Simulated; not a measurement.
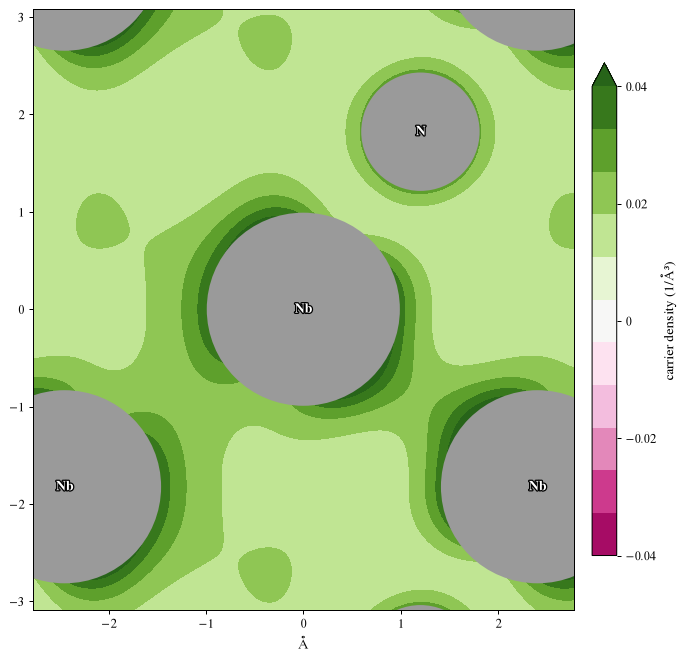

The picture shows: Nb2N. Where the hole sits when 0.2 electron is taken from the 3-atom cell of the calculation (uniform compensating background, atoms fixed); the change of density for each carrier, counted positive where the carrier is: a map on the (110) plane of the conventional cell, with grey discs over the atomic cores. Cores are masked to 1.0 Å (Nb) and 0.6 Å (N).

Space group P-3m1; not relaxed (largest force 0.5 eV/Å); the calculation finds a residual pressure of about −10 GPa at this fixed cell. The cell comes from a database of computed structures, not from a measurement.

All numbers below come from an electronic-structure code, DFT PBEsol, scalar-relativistic, plane waves, PAW.

In a PAW calculation such maps are meaningful between the atoms, not at the nuclei.

```xyz
3
Lattice="3.1574 0.0000 0.0000 -1.5787 2.7344 0.0000 0.0000 0.0000 4.8567" Properties=species:S:1:pos:R:3 pbc="T T T"
Nb    1.5787    0.9115    1.2259
Nb    0.0000    1.8229    3.6308
N     0.0000    0.0000    2.4283
```

Where does the doped charge go?

Answer. The hole is spread through the whole cell, and no element is preferred much beyond its share of the volume; the electrons' screening of the uniform background evens it out.
- Over the whole cell, outside the cores, it is densest at the edge of the masked core of Nb.
- The counter-flow of charge adds up to under 0.1 e for each carrier.
- These are shares of the net change, screening included; the states that take the carrier can be more concentrated.
- This is very heavy doping, far beyond the dilute limit.

Run times: of two timed runs behind this (inputs of 3 atoms), the shorter took 34 s of wall time and the longer 35 s, on one thread of Arm Neoverse N1. Launch command: `dft run input.yaml --threads 1 --pin off --max-ram 2560MiB --backend cpu --events-out ev --progress --plain --runs-dir out`. The hosts were shared with other jobs. The program was a development build.
